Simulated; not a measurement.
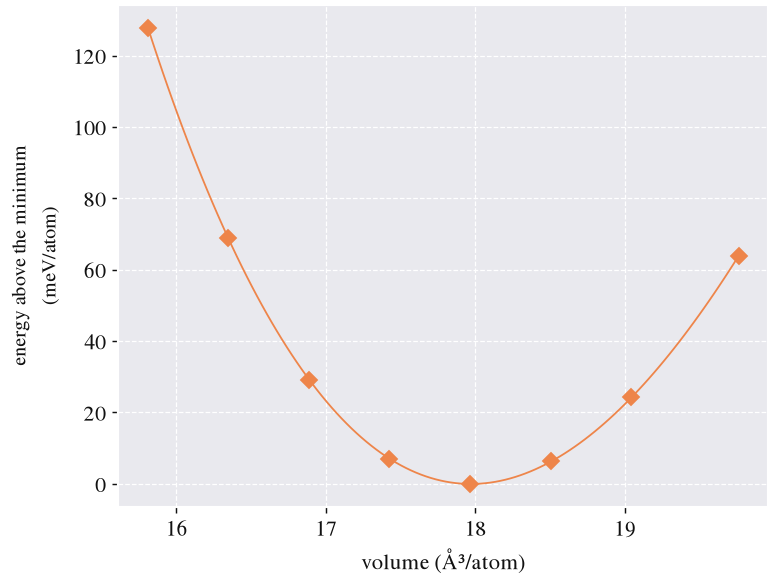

Plotted: energy above the minimum against volume.

Computed with an electronic-structure code: third-order Birch-Murnaghan fit to density functional energies at scaled volumes of the given relaxed cell, shape and atoms relaxed at each volume; energies count from the fitted minimum; plane waves with PAW datasets, Γ-centred k mesh. Level: PBEsol, no spin polarisation.

### For which of these solids was it computed?
A. TiGeSb, P4/nmm (No. 129)
B. Zr₂Fe, I4/mcm (No. 140)
C. HBr, Cmc2_1 (No. 36)

B, Zr₂Fe: energy above the minimum from 0.0 meV/atom to 127.8 meV/atom, V0 17.97 Å³/atom, B0 132 GPa. The others give: TiGeSb, energy above the minimum from 0.0 meV/atom to 25.5 meV/atom, V0 18.33 Å³/atom, B0 111 GPa; HBr, energy above the minimum from 0.0 meV/atom to 1.0 meV/atom, V0 22.82 Å³/atom, B0 2.78 GPa.

For HBr, limits of the calculation: pressure derivative unusual.

For Zr₂Fe, limits of the calculation: no spin polarisation, a magnetic state may lie lower.

Run times: 18 of the runs behind this (inputs of 4 to 6 atoms) needed 7.9 s to 3.3 min of wall time each (median 76 s), on 1 to 2 threads of various AMD EPYC and Arm Neoverse processors. The hosts were shared, and the program was a development build.
